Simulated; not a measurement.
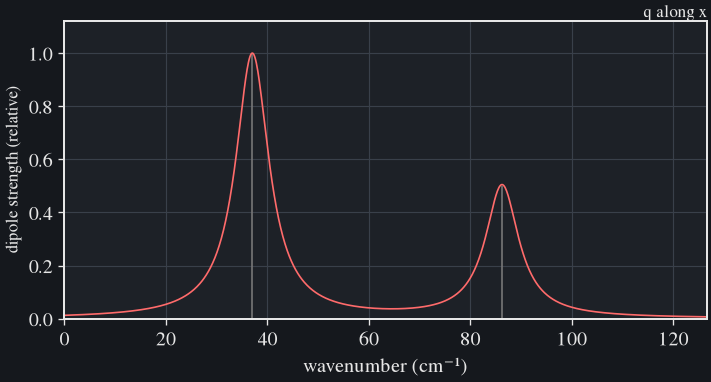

**Figure.** Polar optical modes, transverse and longitudinal, approaching the zone centre along x for TlI, space group Pm-3m (No. 221). Lines are broadened by Lorentzians of 8 cm⁻¹ full width; the spectrum is scaled to its strongest line.

The transverse (TO, twofold) lines lie at 37.1 and the longitudinal (LO) ones at 86.3 cm⁻¹, the same along x, y and z by the cubic symmetry.

Method: optical phonons of an insulator on the approach to the zone centre along x, y and z with the field of polar modes, imaginary frequencies are negative; plane waves with PAW datasets. Level: PBE with D3(BJ), no spin polarisation.

wave cutoff 420 eV; k mesh 6×6×6; occupations fixed; volume relative to the relaxed cell 0.98.

Starting cell:
```
Tl I
1.0
     4.16526    0.00000    0.00000
     0.00000    4.16526    0.00000
     0.00000    0.00000    4.16526
Tl I
1 1
Direct
  0.00000 0.00000 0.00000
  0.50000 0.50000 0.50000
```

Limits of the calculation: response not fully shown to be converged on the k mesh.

Cost: the PBE+D3(BJ) phonon run behind this took 79 s of wall time on one thread (processor not recorded). Command: `dft run input.yaml --threads 1 --pin off --max-ram 1228MiB --backend cpu --events-out ev --progress --plain --runs-dir out`. The program was a development build.
